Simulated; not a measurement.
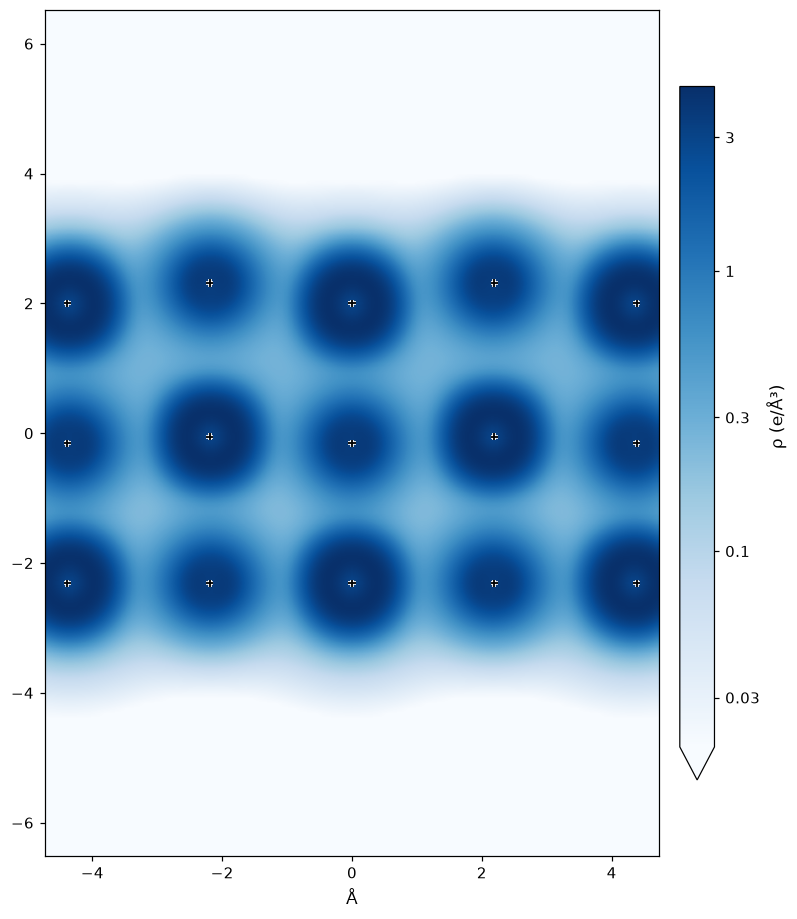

The valence pseudo-density on a plane through atoms (crosses mark nuclei in the plane).

Method: DFT PBE+D3(BJ), scalar-relativistic, plane waves, PAW.

Candidates:
A. TaN (slab), a = 6.20 Å, b = 6.20 Å, c = 20.39 Å, α = 90.00°, β = 90.00°, γ = 90.00°. Relaxed with some atoms held in place (force components of up to 0.9 eV/Å remain on those).
B. W9C2S18F4 (slab), a = 9.47 Å, b = 9.47 Å, c = 23.85 Å, α = 90.00°, β = 90.00°, γ = 120.00°. 
C. WS2 (slab), a = 9.47 Å, b = 9.47 Å, c = 23.85 Å, α = 90.00°, β = 90.00°, γ = 120.00°. 

**Which system is this?**

Candidate A: TaN on the (11̄0) plane of the calculation cell, a cut from vacuum to vacuum, which holds Ta and N. Ta–N (2.16 Å): the density is about 0.63 e/Å³ at the midpoint. Ta–Ta (3.00 Å): ρ is about 0.27 e/Å³ halfway.

Timing: 3 timed runs behind this (inputs of 24 to 33 atoms) took 8.6 s to 7.5 min of wall time each, on 4 threads of AMD EPYC 9R45 (Zen 5) or Arm Neoverse V1. The hosts were shared, so the times are rough. The program was a development build.
